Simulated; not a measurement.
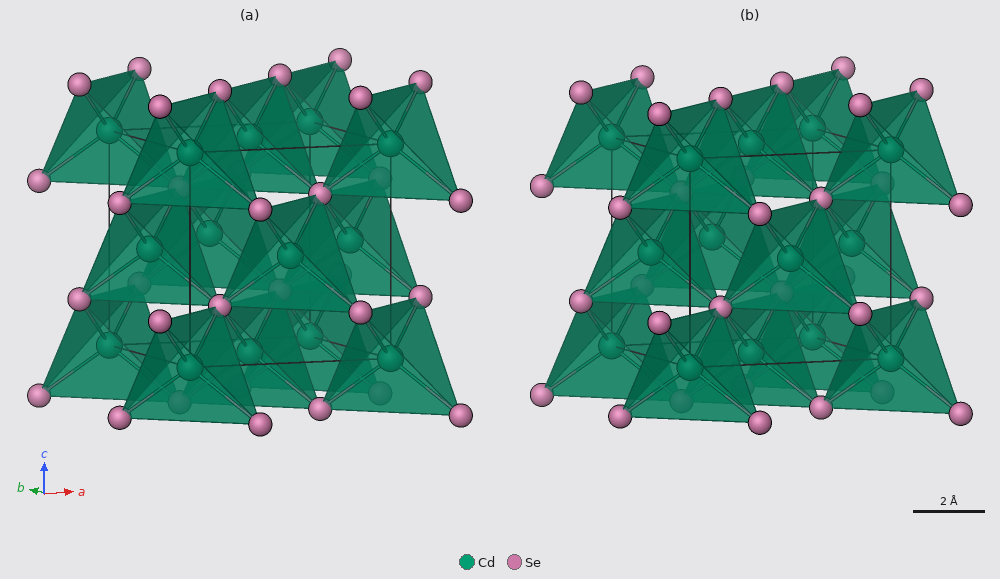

Left: a symmetric starting cell of CdSe. Right: the same structure after one change, at the same scale. A polyhedral model of the conventional cell (4 times the calculation's cell), seen from a free direction. Lengths and directions refer to the drawn axes.

These are results of DFT PBE, scalar-relativistic, plane waves, PAW, not measurements. Settings: plane-wave cutoff 420 eV; k-point mesh 10 × 10 × 10; occupations gaussian; smearing width 0.05 eV; no spin polarisation.

What distinguishes the right structure from the left one?

Answer. The cell is strained by +0.2 % along a and −2.8 % across it (volume −5.4 %), the atoms keeping their fractional coordinates. No relaxation follows. The starting cell wasn't computed here and needn't be at equilibrium, so pressure and forces aren't due to the change alone.

What does the change do?

Answer. The pressure is 4.4 GPa (not all of it need come from the change, since the unchanged cell can be under pressure at this level too). The principal stresses (compression positive) are 4.1 GPa along a and 4.6 GPa across it. All forces vanish by symmetry. Near-neighbour distances before and after: Cd–Se 2.659 → 2.611 Å. The space group (tolerance 0.01 Å) goes from F-43m (No. 216) to I-4m2 (No. 119).

The PBE single point behind this (2 atoms in its input) took 9.6 s (wall time) on one thread (processor not recorded). Command: `dft run input.yaml --threads 1 --pin off --max-ram 1331MiB --backend cpu --events-out ev --progress --plain --runs-dir out`. The program was a development build.
